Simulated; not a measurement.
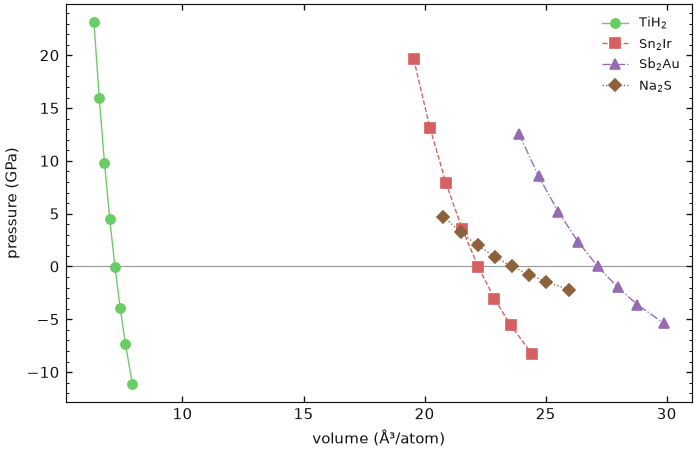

The picture above shows the pressure against volume, with one curve for each compound, for Na₂S, Sb₂Au, Sn₂Ir and TiH₂ (all in space group Fm-3m (No. 225)).

Computed with an electronic-structure code: third-order Birch-Murnaghan fit to density functional energies at scaled volumes of the given relaxed cell, shape and atoms relaxed at each volume (as far as symmetry leaves them free); energies count from the fitted minimum; plane waves with PAW datasets, Γ-centred k mesh. Level: PBE, no spin polarisation.

| setting | value |
| --- | --- |
| wave cutoff | 420 eV |
| occupations | Gaussian |

Settings that differ: TiH2: k mesh 16×16×16, smearing width 0.1 eV; Sn2Ir: k mesh 12×12×12, smearing width 0.1 eV; Sb2Au: k mesh 10×10×10, smearing width 0.1 eV; Na2S: k mesh 8×8×8, smearing width 0.02 eV.

Q: Order the curves by fitted equilibrium volume, smallest first.

A: TiH₂ 7.21, Sn₂Ir 22.21, Na₂S 23.61, Sb₂Au 27.15 Å³/atom.

Q: Order the curves by fitted bulk modulus, smallest first.

A: Na₂S 28, Sb₂Au 71, Sn₂Ir 110, TiH₂ 141 GPa.

The computed values:

TiH₂:
```tsv
volume (Å³/atom)	pressure (GPa)
6.344	23.12
6.560	15.97
6.777	9.83
6.993	4.54
7.209	-0.01
7.426	-3.93
7.642	-7.31
7.930	-11.11
```

Sn₂Ir:
```tsv
volume (Å³/atom)	pressure (GPa)
19.551	19.64
20.217	13.16
20.884	7.90
21.550	3.57
22.217	-0.04
22.883	-3.04
23.550	-5.55
24.438	-8.28
```

Sb₂Au:
```tsv
volume (Å³/atom)	pressure (GPa)
23.895	12.58
24.710	8.54
25.524	5.17
26.339	2.35
27.153	0.00
27.968	-1.96
28.783	-3.60
29.869	-5.36
```

Na₂S:
```tsv
volume (Å³/atom)	pressure (GPa)
20.778	4.73
21.486	3.25
22.195	1.99
22.903	0.92
23.611	0.00
24.320	-0.78
25.028	-1.45
25.972	-2.19
```

Wall times with 3 atoms in the input, where recorded: PBE single point (28 runs), 1.9 to 9.7 s each; PBE cell relaxation (4 runs), 9.4 to 40 s each. They ran on one thread of Arm Neoverse V1. Launch command: `dft run input.yaml --threads 1 --pin off --max-ram 2560MiB --backend cpu --events-out ev --progress --plain --runs-dir out`. The times give a sense of scale, and aren't a controlled comparison. The hosts were shared with other jobs. The program was a development build.
